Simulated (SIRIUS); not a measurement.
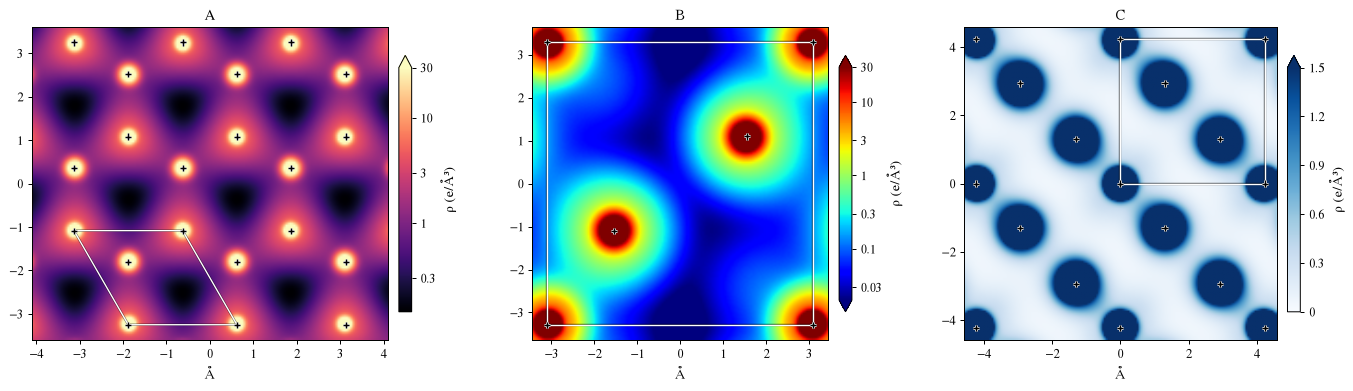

The total electron density of 3 systems, each on a plane through atoms (crosses mark nuclei in the plane).

Method: SIRIUS, Kohn-Sham DFT of a periodic cell, PBEsol, all-electron FP-LAPW.

System 1: BN, the (001) plane of the conventional cell. Space group R3m; a cell that goes back to a database of computed crystals (as listed there, or changed since), not necessarily the ambient phase.

System 2: SiO2, the (001) plane of the conventional cell. Space group P4₂/mnm; a cell that goes back to a database of computed crystals (as listed there, or changed since), not necessarily the ambient phase.

```xyz
6
Lattice="4.2332 0.0000 0.0000 0.0000 4.2332 0.0000 0.0000 0.0000 2.6935" Properties=species:S:1:pos:R:3 pbc="T T T"
Si    0.0000    0.0000    0.0000
Si    2.1166    2.1166    1.3467
O     3.4155    0.8177    1.3467
O     1.2989    1.2989    0.0000
O     0.8177    3.4155    1.3467
O     2.9343    2.9343    0.0000
```

System 3: ZrSe2, the (110) plane of the conventional cell. Space group P-3m1.

```xyz
3
Lattice="3.7980 0.0000 0.0000 -1.8990 3.2892 0.0000 0.0000 0.0000 6.1920" Properties=species:S:1:pos:R:3 pbc="T T T"
Zr    0.0000    0.0000    0.0000
Se    1.8990    1.0964    4.6440
Se    0.0000    2.1928    1.5480
```

> Match each panel to its system.

Panel A is system 1, BN: the plane holds N and B. B–N (1.44 Å): ρ is about 1.8 e/Å³ halfway. Panel B is system 3, ZrSe2: the plane holds Zr and Se. Zr–Se (2.68 Å): ρ is about 0.39 e/Å³ halfway. Panel C is system 2, SiO2: the plane holds Si and O. Si–O (1.84 Å): ρ is about 0.8 e/Å³ halfway.

Run times: 3 timed runs behind this (PBEsol single point; inputs of 2 to 6 atoms) took 4 to 33 min of wall time each, on one thread of Arm Neoverse V1 or Intel Xeon at 2.5 GHz (Skylake/Cascade Lake). The hosts were shared with other jobs, which can slow a run.
